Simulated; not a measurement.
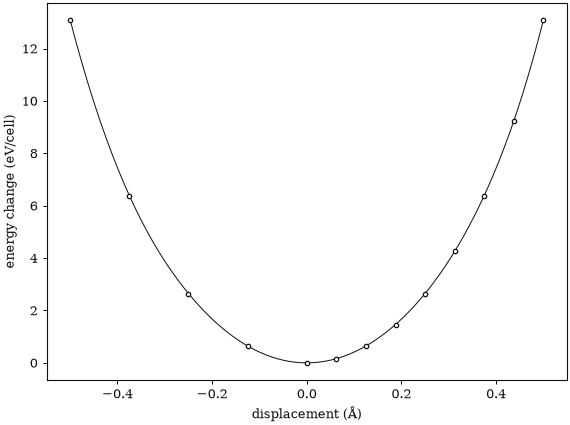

The plot gives the computed energy change against displacement for BN, space group P6_3/mmc (No. 194).

The given structure:
```yaml
crystal:
  lattice:
    - [2.50399, 0.00000, 0.00000]
    - [-1.25200, 2.16852, 0.00000]
    - [0.00000, 0.00000, 6.66120]
  atoms:
    - { symbol: B, position: [0.33333, 0.66667, 0.25000] }
    - { symbol: B, position: [0.66667, 0.33333, 0.75000] }
    - { symbol: N, position: [0.33333, 0.66667, 0.75000] }
    - { symbol: N, position: [0.66667, 0.33333, 0.25000] }
```

Computed with an electronic-structure code: all atoms of one element of a crystal moved along a line, all else fixed, by plane-wave density functional theory with PAW datasets, free energies less that of the undisturbed cell, pressure positive in compression; scalar-relativistic. Level: LDA, no spin polarisation.

- wave cutoff: 420 eV
- k mesh: 12×12×4
- occupations: Gaussian
- smearing width: 0.05 eV
- k shift: (0, 0, 0) (mesh steps)
- start: as given
- moved element: N
- direction: (−0.866, −0.5, 0) (Cartesian unit vector)

The points at displacement −0.375, −0.125, 0.25 and 0.5 follow from computed ones by symmetry.

From this curve and the settings, what does the calculation give for the force along the direction (sum over moved atoms), pressure and gap on the k mesh at the same points?

The force along the direction (sum over moved atoms) falls from 72 eV/Å at displacement −0.5000 Å to −72 eV/Å at 0.5000 Å, and changes sign near 0.00 Å. The pressure goes from 103 GPa at displacement −0.5000 Å to 103 GPa at 0.5000 Å, not monotonically, with a low of −5 GPa at 0.0000 Å, and changes sign near −0.10 Å and 0.11 Å. The gap on the k mesh stays open and runs from 1.645 eV at displacement −0.5000 Å to 1.645 eV at 0.5000 Å, with its largest value, 4.097 eV, at 0.0000 Å, with its least value, 1.593 eV, at 0.4375 Å.

```json
{"displacement (Å)": "-0.5000", "force along the direction (sum over moved atoms) (eV/Å)": "72", "pressure (GPa)": "103", "gap on the k mesh (eV)": "1.645"}
{"displacement (Å)": "-0.3750", "force along the direction (sum over moved atoms) (eV/Å)": "39", "pressure (GPa)": "52", "gap on the k mesh (eV)": "1.661"}
{"displacement (Å)": "-0.2500", "force along the direction (sum over moved atoms) (eV/Å)": "22", "pressure (GPa)": "20", "gap on the k mesh (eV)": "2.188"}
{"displacement (Å)": "-0.1250", "force along the direction (sum over moved atoms) (eV/Å)": "10", "pressure (GPa)": "1", "gap on the k mesh (eV)": "3.660"}
{"displacement (Å)": "0.0000", "force along the direction (sum over moved atoms) (eV/Å)": "0", "pressure (GPa)": "-5", "gap on the k mesh (eV)": "4.097"}
{"displacement (Å)": "0.0625", "force along the direction (sum over moved atoms) (eV/Å)": "-5", "pressure (GPa)": "-3", "gap on the k mesh (eV)": "4.012"}
{"displacement (Å)": "0.1250", "force along the direction (sum over moved atoms) (eV/Å)": "-10", "pressure (GPa)": "1", "gap on the k mesh (eV)": "3.660"}
{"displacement (Å)": "0.1875", "force along the direction (sum over moved atoms) (eV/Å)": "-16", "pressure (GPa)": "9", "gap on the k mesh (eV)": "2.784"}
{"displacement (Å)": "0.2500", "force along the direction (sum over moved atoms) (eV/Å)": "-22", "pressure (GPa)": "20", "gap on the k mesh (eV)": "2.188"}
{"displacement (Å)": "0.3125", "force along the direction (sum over moved atoms) (eV/Å)": "-30", "pressure (GPa)": "34", "gap on the k mesh (eV)": "1.928"}
{"displacement (Å)": "0.3750", "force along the direction (sum over moved atoms) (eV/Å)": "-39", "pressure (GPa)": "52", "gap on the k mesh (eV)": "1.661"}
{"displacement (Å)": "0.4375", "force along the direction (sum over moved atoms) (eV/Å)": "-53", "pressure (GPa)": "75", "gap on the k mesh (eV)": "1.593"}
{"displacement (Å)": "0.5000", "force along the direction (sum over moved atoms) (eV/Å)": "-72", "pressure (GPa)": "103", "gap on the k mesh (eV)": "1.645"}
```

Note: atoms far too close at some points of the scan; reference crystal is not relaxed.

Timing: 9 of the runs behind this (LDA single point; inputs of 4 atoms) took 0.6 to 3.1 s of wall time each (median 2.8 s), on 1 to 2 threads of Intel Xeon 6975P-C (Granite Rapids), where recorded. Some hosts were shared, and the program was a development build.
